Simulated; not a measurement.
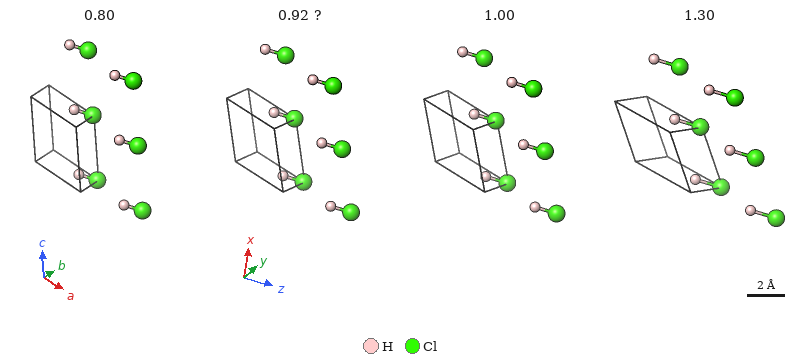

A crystal of HCl (Imm2): the ratio of the cell's length along z to its lengths across, counted as 1 for the reference, is changed at fixed volume (a c/a path), with the atoms kept at their fractional coordinates. x, y and z are the Cartesian axes of the input. The picture is a ball-and-stick view of the cell of the calculation, repeated 2 × 1 × 2 with one cell outlined, seen slightly off an axis.

Theory: DFT PBEsol, scalar-relativistic, plane waves, PAW. Set-up: plane-wave cutoff 420 eV; k-point mesh 8 × 8 × 8; occupations gaussian; smearing width 0.05 eV; no spin polarisation. Energies (free energies at the smearing named) are counted from the cell as listed in its source, which wasn't relaxed.

| axial ratio over its reference value | energy change (meV/atom) |
| --- | --- |
| 0.80 | 391 |
| 0.85 | 207 |
| 0.92 | ? |
| 0.96 | 18 |
| 1.00 | 0 |
| 1.05 | 3 |
| 1.10 | 28 |
| 1.20 | 122 |
| 1.30 | 252 |

**One row is withheld. What is its energy?**

A straight line between the two neighbours gives 87 meV/atom. A cubic through the four nearest rows (0.80, 0.85, 0.96, 1.00) gives, with Lagrange weights, (−0.1400)(391) + (0.4655)(207) + (0.9545)(18) + (−0.2800)(0) = 59 meV/atom. The calculation gives 59 meV/atom, so the cubic is right to the digits shown and the straight line 28 meV/atom too high, as the curve bends upwards here.

The whole profile:

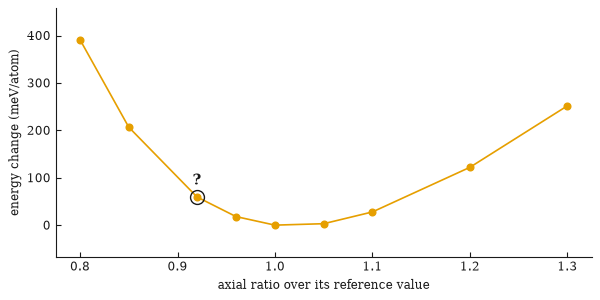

Time and hardware: 9 of the runs behind this (PBEsol single point; inputs of 2 atoms) needed 5.8 to 10 s of wall time each (median 6.5 s), on one thread of Arm Neoverse N1. Launch command: `dft run input.yaml --threads 1 --pin off --max-ram 1228MiB --backend cpu --events-out ev --progress --plain --runs-dir out`. The hosts were shared, so the times are rough. The program was a development build.
